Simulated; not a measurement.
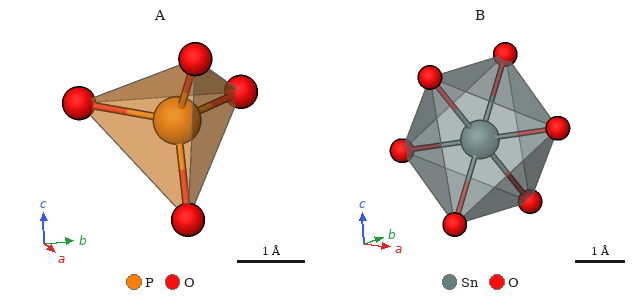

Coordination polyhedra in BaSnP2O8 (C2/m). The shape measure S (0 to 100) is the computed least-squares distance from an ideal polyhedron; S = 0 means ideal. Origin: the geometry relaxed with DFT, PAW plane waves, pbe.

Name each polyhedron.

Answer. A. PO4: a slightly distorted tetrahedron (coordination number 4, S = 0.13; next best see-saw, S = 7.8); mean bond 1.55 Å.
B. SnO6: a slightly distorted octahedron (coordination number 6, S = 0.29; next best trigonal prism, S = 15.8); mean bond 2.06 Å.

Run time: the run behind this (12 atoms in its input) took 2.1 min (wall time) on 2 threads of Arm Neoverse V1. The host was shared with other jobs. The program was a development build.
